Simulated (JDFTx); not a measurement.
## SrB₆: geometry relaxation (part 2 of 3)

The same run, continued: SrB₆ (7 atoms in the cell); Kohn-Sham DFT of a periodic cell, PBEsol, PseudoDojo-SR-PBEsol-0.4.1-standard, no spin polarisation (JDFTx 1.7.0 (patched build)); cutoff 1034.03 eV, 6×6×6 k-mesh, fermi-dirac of 0.05 eV. The structure derives from an entry of the Crystallography Open Database.

Geometry of the input (Å; fractional positions):
```
4.1900  0.0000  0.0000
0.0000  4.1900  0.0000
0.0000  0.0000  4.1900
Sr 0.0000  0.0000  0.0000
B  0.5000  0.7930  0.5000
B  0.5000  0.2070  0.5000
B  0.7930  0.5000  0.5000
B  0.2070  0.5000  0.5000
B  0.5000  0.5000  0.7930
B  0.5000  0.5000  0.2070
```

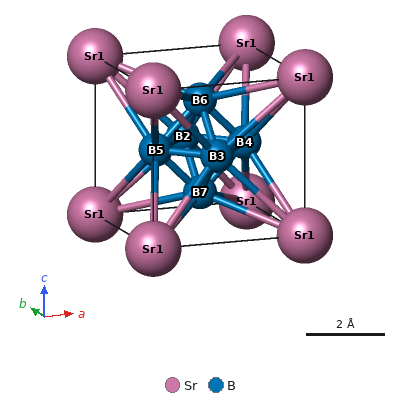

*The structure as given in the input (ball-and-stick view of the cell of the calculation, seen slightly off an axis; atoms are numbered from 1 in the order of the input). An atom can appear more than once, as a periodic image.*

### Output, continued
```
-------- Electronic minimization -----------
Will mix electronic density at each iteration.
	FillingsUpdate:  mu: +0.321651384  nElectrons: 28.000000
	FillingsUpdate:  mu: +0.325155895  nElectrons: 28.000000
SCF: Cycle:  0   F: -48.155006935098896   dF: -2.163e-04   |Residual|: 1.243e-02   |deigs|: 1.855e-04
	FillingsUpdate:  mu: +0.323934890  nElectrons: 28.000000
SCF: Cycle:  1   F: -48.155364802022206   dF: -3.579e-04   |Residual|: 4.426e-03   |deigs|: 1.120e-03
	FillingsUpdate:  mu: +0.323386671  nElectrons: 28.000000
SCF: Cycle:  2   F: -48.155413962137310   dF: -4.916e-05   |Residual|: 7.740e-04   |deigs|: 5.557e-04
	FillingsUpdate:  mu: +0.323439885  nElectrons: 28.000000
SCF: Cycle:  3   F: -48.155414807744577   dF: -8.456e-07   |Residual|: 2.303e-04   |deigs|: 7.910e-05
	FillingsUpdate:  mu: +0.323414464  nElectrons: 28.000000
SCF: Cycle:  4   F: -48.155415120518519   dF: -3.128e-07   |Residual|: 5.778e-05   |deigs|: 4.293e-05
	FillingsUpdate:  mu: +0.323414927  nElectrons: 28.000000
SCF: Cycle:  5   F: -48.155415204248577   dF: -8.373e-08   |Residual|: 2.265e-05   |deigs|: 6.328e-05
	FillingsUpdate:  mu: +0.323413516  nElectrons: 28.000000
SCF: Cycle:  6   F: -48.155415239369376   dF: -3.512e-08   |Residual|: 1.313e-05   |deigs|: 5.879e-05
	FillingsUpdate:  mu: +0.323414772  nElectrons: 28.000000
SCF: Cycle:  7   F: -48.155415254937893   dF: -1.557e-08   |Residual|: 1.379e-05   |deigs|: 5.208e-05
	FillingsUpdate:  mu: +0.323410376  nElectrons: 28.000000
SCF: Cycle:  8   F: -48.155415257150331   dF: -2.212e-09   |Residual|: 4.684e-05   |deigs|: 1.255e-04
	FillingsUpdate:  mu: +0.323415258  nElectrons: 28.000000
SCF: Cycle:  9   F: -48.155415266125942   dF: -8.976e-09   |Residual|: 1.083e-05   |deigs|: 4.058e-04
	FillingsUpdate:  mu: +0.323415718  nElectrons: 28.000000
SCF: Cycle: 10   F: -48.155415267008891   dF: -8.829e-10   |Residual|: 7.980e-06   |deigs|: 9.616e-05
	FillingsUpdate:  mu: +0.323415799  nElectrons: 28.000000
SCF: Cycle: 11   F: -48.155415267430229   dF: -4.213e-10   |Residual|: 7.925e-06   |deigs|: 9.199e-05
SCF: Converged (|Delta E|<1.000000e-09 for 2 iters).

Setting wave functions to eigenvectors of Hamiltonian
# Lattice vectors:
R =
[      7.91759            0            0  ]
[            0      7.91759            0  ]
[            0            0      7.91759  ]
unit cell volume = 496.34

# Strain tensor in Cartesian coordinates:
[ -4.59172e-05            0            0  ]
[            0 -4.59172e-05            0  ]
[            0            0 -4.59172e-05  ]

# Stress tensor in Cartesian coordinates [Eh/a0^3]:
[  3.64449e-05            0            0  ]
[            0  3.64449e-05            0  ]
[            0            0  3.64449e-05  ]

# Ionic positions in lattice coordinates:
ion Sr   0.000000000000000   0.000000000000000   0.000000000000000 1
ion B   0.500000000000000   0.795429884209649   0.500000000000000 1
ion B   0.500000000000000   0.204570115790351   0.500000000000000 1
ion B   0.795429884209649   0.500000000000000   0.500000000000000 1
ion B   0.204570115790351   0.500000000000000   0.500000000000000 1
ion B   0.500000000000000   0.500000000000000   0.795429884209649 1
ion B   0.500000000000000   0.500000000000000   0.204570115790351 1

# Forces in Cartesian coordinates:
force Sr  -0.000000000000000  -0.000000000000000  -0.000000000000000 1
force B  -0.000000000000000   0.007989479219964  -0.000000000000000 1
force B  -0.000000000000000  -0.007989479219964  -0.000000000000000 1
force B   0.007989479219964   0.000000000000000  -0.000000000000000 1
force B  -0.007989479219964  -0.000000000000000  -0.000000000000000 1
force B  -0.000000000000000   0.000000000000000   0.007989479219964 1
force B   0.000000000000000   0.000000000000000  -0.007989479219964 1

# Energy components:
   Eewald =      -43.9309831589058746
       EH =        6.2035389681398518
     Eloc =      -25.4189550169408385
      Enl =        5.3635760803948349
      Exc =      -15.7421403456740414
 Exc_core =        3.7779970838956474
       KE =       21.5916557650151120
-------------------------------------
     Etot =      -48.1553106240753195
       TS =        0.0001046433549072
-------------------------------------
        F =      -48.1554152674302287

LatticeMinimize: Iter:   1  F: -48.155415267430229  |grad|_K:  1.997e-02  alpha:  1.000e+00  linmin: -5.312e-01

#--- Lowdin population analysis ---
# oxidation-state Sr +1.884
# oxidation-state B -0.283 -0.283 -0.283 -0.283 -0.283 -0.283

-------- Electronic minimization -----------
Will mix electronic density at each iteration.
	FillingsUpdate:  mu: +0.323415799  nElectrons: 28.000000
	FillingsUpdate:  mu: +0.327835040  nElectrons: 28.000000
SCF: Cycle:  0   F: -48.155623127644546   dF: -1.475e-04   |Residual|: 8.416e-03   |deigs|: 7.100e-05
	FillingsUpdate:  mu: +0.326948457  nElectrons: 28.000000
SCF: Cycle:  1   F: -48.155771689461830   dF: -1.486e-04   |Residual|: 3.109e-03   |deigs|: 6.849e-04
	FillingsUpdate:  mu: +0.326492537  nElectrons: 28.000000
SCF: Cycle:  2   F: -48.155793280454844   dF: -2.159e-05   |Residual|: 4.697e-04   |deigs|: 3.482e-04
	FillingsUpdate:  mu: +0.326529838  nElectrons: 28.000000
SCF: Cycle:  3   F: -48.155794067237885   dF: -7.868e-07   |Residual|: 1.674e-04   |deigs|: 3.635e-05
	FillingsUpdate:  mu: +0.326516487  nElectrons: 28.000000
SCF: Cycle:  4   F: -48.155794329792165   dF: -2.626e-07   |Residual|: 1.056e-04   |deigs|: 1.095e-05
	FillingsUpdate:  mu: +0.326533034  nElectrons: 28.000000
SCF: Cycle:  5   F: -48.155794402853637   dF: -7.306e-08   |Residual|: 7.715e-05   |deigs|: 1.879e-05
	FillingsUpdate:  mu: +0.326522849  nElectrons: 28.000000
SCF: Cycle:  6   F: -48.155794451951238   dF: -4.910e-08   |Residual|: 1.329e-05   |deigs|: 1.216e-05
	FillingsUpdate:  mu: +0.326522268  nElectrons: 28.000000
SCF: Cycle:  7   F: -48.155794466487038   dF: -1.454e-08   |Residual|: 7.579e-06   |deigs|: 6.138e-06
	FillingsUpdate:  mu: +0.326522941  nElectrons: 28.000000
SCF: Cycle:  8   F: -48.155794473370776   dF: -6.884e-09   |Residual|: 4.846e-06   |deigs|: 1.106e-05
	FillingsUpdate:  mu: +0.326522568  nElectrons: 28.000000
SCF: Cycle:  9   F: -48.155794476351922   dF: -2.981e-09   |Residual|: 3.083e-06   |deigs|: 8.537e-06
	FillingsUpdate:  mu: +0.326522749  nElectrons: 28.000000
SCF: Cycle: 10   F: -48.155794477765205   dF: -1.413e-09   |Residual|: 4.697e-06   |deigs|: 5.282e-06
	FillingsUpdate:  mu: +0.326523309  nElectrons: 28.000000
SCF: Cycle: 11   F: -48.155794478518949   dF: -7.537e-10   |Residual|: 1.685e-06   |deigs|: 3.830e-06
	FillingsUpdate:  mu: +0.326523711  nElectrons: 28.000000
SCF: Cycle: 12   F: -48.155794478828348   dF: -3.094e-10   |Residual|: 9.788e-07   |deigs|: 2.934e-06
SCF: Converged (|Delta E|<1.000000e-09 for 2 iters).

Setting wave functions to eigenvectors of Hamiltonian
# Lattice vectors:
R =
[      7.91119            0            0  ]
[            0      7.91119            0  ]
[            0            0      7.91119  ]
unit cell volume = 495.136

# Strain tensor in Cartesian coordinates:
[ -0.000854601            0            0  ]
[            0 -0.000854601            0  ]
[            0            0 -0.000854601  ]

# Stress tensor in Cartesian coordinates [Eh/a0^3]:
[  4.21215e-05            0            0  ]
[            0  4.21215e-05            0  ]
[            0            0  4.21215e-05  ]

# Ionic positions in lattice coordinates:
ion Sr   0.000000000000000   0.000000000000000   0.000000000000000 1
ion B   0.500000000000000   0.797159499811345   0.500000000000000 1
ion B   0.500000000000000   0.202840500188655   0.500000000000000 1
ion B   0.797159499811345   0.500000000000000   0.500000000000000 1
ion B   0.202840500188655   0.500000000000000   0.500000000000000 1
ion B   0.500000000000000   0.500000000000000   0.797159499811345 1
ion B   0.500000000000000   0.500000000000000   0.202840500188655 1

# Forces in Cartesian coordinates:
force Sr  -0.000000000000000  -0.000000000000000   0.000000000000000 1
force B   0.000000000000000   0.000001401912698   0.000000000000000 1
force B   0.000000000000000  -0.000001401912697   0.000000000000000 1
force B   0.000001401912697   0.000000000000000  -0.000000000000000 1
force B  -0.000001401912698   0.000000000000000  -0.000000000000000 1
force B   0.000000000000000   0.000000000000000   0.000001401912697 1
force B  -0.000000000000000   0.000000000000000  -0.000001401912697 1

# Energy components:
   Eewald =      -44.0408753344670316
       EH =        6.1367628378280266
     Eloc =      -25.2346886273097049
      Enl =        5.3690224173705712
      Exc =      -15.7388926001603373
 Exc_core =        3.7779970825596418
       KE =       21.5749739837925567
-------------------------------------
     Etot =      -48.1557002403862811
       TS =        0.0000942384420696
-------------------------------------
        F =      -48.1557944788283478

LatticeMinimize: Iter:   2  F: -48.155794478828348  |grad|_K:  4.562e-03  alpha:  1.000e+00  linmin: -4.182e-02

#--- Lowdin population analysis ---
# oxidation-state Sr +1.885
# oxidation-state B -0.284 -0.284 -0.284 -0.284 -0.284 -0.284

-------- Electronic minimization -----------
Will mix electronic density at each iteration.
	FillingsUpdate:  mu: +0.326523711  nElectrons: 28.000000
	FillingsUpdate:  mu: +0.327136078  nElectrons: 28.000000
SCF: Cycle:  0   F: -48.155825909421722   dF: -4.217e-06   |Residual|: 1.943e-04   |deigs|: 4.570e-06
	FillingsUpdate:  mu: +0.327157475  nElectrons: 28.000000
SCF: Cycle:  1   F: -48.155826078915105   dF: -1.695e-07   |Residual|: 1.013e-04   |deigs|: 3.546e-05
	FillingsUpdate:  mu: +0.327180755  nElectrons: 28.000000
SCF: Cycle:  2   F: -48.155826127399337   dF: -4.848e-08   |Residual|: 3.399e-05   |deigs|: 4.039e-05
	FillingsUpdate:  mu: +0.327179209  nElectrons: 28.000000
SCF: Cycle:  3   F: -48.155826132795326   dF: -5.396e-09   |Residual|: 2.047e-05   |deigs|: 2.749e-06
	FillingsUpdate:  mu: +0.327180420  nElectrons: 28.000000
SCF: Cycle:  4   F: -48.155826134999792   dF: -2.204e-09   |Residual|: 3.729e-06   |deigs|: 5.000e-06
	FillingsUpdate:  mu: +0.327180727  nElectrons: 28.000000
SCF: Cycle:  5   F: -48.155826135787017   dF: -7.872e-10   |Residual|: 2.403e-06   |deigs|: 2.456e-06
	FillingsUpdate:  mu: +0.327180841  nElectrons: 28.000000
SCF: Cycle:  6   F: -48.155826136147596   dF: -3.606e-10   |Residual|: 9.120e-07   |deigs|: 2.934e-06
SCF: Converged (|Delta E|<1.000000e-09 for 2 iters).

Setting wave functions to eigenvectors of Hamiltonian
# Lattice vectors:
R =
[      7.90671            0            0  ]
[            0      7.90671            0  ]
[            0            0      7.90671  ]
unit cell volume = 494.297

# Strain tensor in Cartesian coordinates:
[  -0.00141963            0            0  ]
[            0  -0.00141963            0  ]
[            0            0  -0.00141963  ]

# Stress tensor in Cartesian coordinates [Eh/a0^3]:
[  3.32608e-05            0            0  ]
[            0  3.32608e-05            0  ]
[            0            0  3.32608e-05  ]

# Ionic positions in lattice coordinates:
ion Sr   0.000000000000000  -0.000000000000000   0.000000000000000 1
ion B   0.500000000000000   0.797162169555110   0.500000000000000 1
ion B   0.500000000000000   0.202837830444890   0.500000000000000 1
ion B   0.797162169555110   0.500000000000000   0.500000000000000 1
ion B   0.202837830444890   0.500000000000000   0.500000000000000 1
ion B   0.500000000000000   0.500000000000000   0.797162169555110 1
ion B   0.500000000000000   0.500000000000000   0.202837830444890 1

# Forces in Cartesian coordinates:
force Sr   0.000000000000000   0.000000000000000  -0.000000000000000 1
force B  -0.000000000000000   0.000160061427121   0.000000000000000 1
force B   0.000000000000000  -0.000160061427122  -0.000000000000000 1
force B   0.000160061427122   0.000000000000000  -0.000000000000000 1
force B  -0.000160061427122  -0.000000000000000  -0.000000000000000 1
force B   0.000000000000000   0.000000000000000   0.000160061427121 1
force B   0.000000000000000   0.000000000000000  -0.000160061427122 1

# Energy components:
   Eewald =      -44.0659068585254943
       EH =        6.1299803472957040
     Eloc =      -25.2098587659164863
      Enl =        5.3684446078532169
      Exc =      -15.7423402390723801
 Exc_core =        3.7779971064486491
       KE =       21.5859516364460973
-------------------------------------
     Etot =      -48.1557321654706811
       TS =        0.0000939706769172
-------------------------------------
        F =      -48.1558261361475957

LatticeMinimize: Iter:   3  F: -48.155826136147596  |grad|_K:  3.618e-03  alpha:  1.000e+00  linmin: -9.992e-01

#--- Lowdin population analysis ---
# oxidation-state Sr +1.886
# oxidation-state B -0.284 -0.284 -0.284 -0.284 -0.284 -0.284

-------- Electronic minimization -----------
Will mix electronic density at each iteration.
	FillingsUpdate:  mu: +0.327180841  nElectrons: 28.000000
	FillingsUpdate:  mu: +0.329240998  nElectrons: 28.000000
SCF: Cycle:  0   F: -48.155876738490200   dF: -4.565e-05   |Residual|: 6.384e-04   |deigs|: 3.673e-05
	FillingsUpdate:  mu: +0.329307496  nElectrons: 28.000000
SCF: Cycle:  1   F: -48.155877716894231   dF: -9.784e-07   |Residual|: 3.261e-04   |deigs|: 1.194e-04
	FillingsUpdate:  mu: +0.329363988  nElectrons: 28.000000
[... 5 further cycles ...]
SCF: Cycle:  7   F: -48.155878059544612   dF: -5.923e-10   |Residual|: 1.793e-06   |deigs|: 3.210e-06
	FillingsUpdate:  mu: +0.329364376  nElectrons: 28.000000
SCF: Cycle:  8   F: -48.155878059838571   dF: -2.940e-10   |Residual|: 6.468e-07   |deigs|: 7.473e-06
SCF: Converged (|Delta E|<1.000000e-09 for 2 iters).

Setting wave functions to eigenvectors of Hamiltonian
# Lattice vectors:
R =
[      7.89224            0            0  ]
[            0      7.89224            0  ]
[            0            0      7.89224  ]
unit cell volume = 491.588

# Strain tensor in Cartesian coordinates:
[  -0.00324695            0            0  ]
[            0  -0.00324695            0  ]
[            0            0  -0.00324695  ]

# Stress tensor in Cartesian coordinates [Eh/a0^3]:
[  4.48367e-06            0            0  ]
[            0  4.48367e-06            0  ]
[            0            0  4.48367e-06  ]

# Ionic positions in lattice coordinates:
ion Sr   0.000000000000000  -0.000000000000000   0.000000000000000 1
ion B   0.500000000000000   0.797201826476821   0.500000000000000 1
ion B   0.500000000000000   0.202798173523179   0.500000000000000 1
ion B   0.797201826476821   0.500000000000000   0.500000000000000 1
ion B   0.202798173523179   0.500000000000000   0.500000000000000 1
ion B   0.500000000000000   0.500000000000000   0.797201826476821 1
ion B   0.500000000000000   0.500000000000000   0.202798173523179 1

# Forces in Cartesian coordinates:
force Sr  -0.000000000000000   0.000000000000000   0.000000000000000 1
force B  -0.000000000000000   0.000516995709790   0.000000000000000 1
force B   0.000000000000000  -0.000516995709790   0.000000000000000 1
force B   0.000516995709790   0.000000000000000   0.000000000000000 1
force B  -0.000516995709789   0.000000000000000   0.000000000000000 1
force B   0.000000000000000  -0.000000000000000   0.000516995709790 1
force B   0.000000000000000   0.000000000000000  -0.000516995709790 1

# Energy components:
   Eewald =      -44.1483526168584248
       EH =        6.1070446141148667
     Eloc =      -25.1268682110881265
      Enl =        5.3666963509798569
      Exc =      -15.7533883186757766
 Exc_core =        3.7779971174302114
       KE =       21.6210860813385786
-------------------------------------
     Etot =      -48.1557849827588171
       TS =        0.0000930770797507
-------------------------------------
        F =      -48.1558780598385709

LatticeMinimize: Iter:   4  F: -48.155878059838571  |grad|_K:  1.355e-03  alpha:  1.000e+00  linmin: -9.966e-01

#--- Lowdin population analysis ---
# oxidation-state Sr +1.886
# oxidation-state B -0.284 -0.284 -0.284 -0.284 -0.284 -0.284
```

Timing: the PBEsol cell relaxation behind this (7 atoms in its input) took 10 min on one thread of Intel Xeon Platinum 8259CL (Skylake/Cascade Lake). Launch command: `jdftx -c 1 -i SrB6.in -o SrB6.out`. The host was shared, so the time is rough.
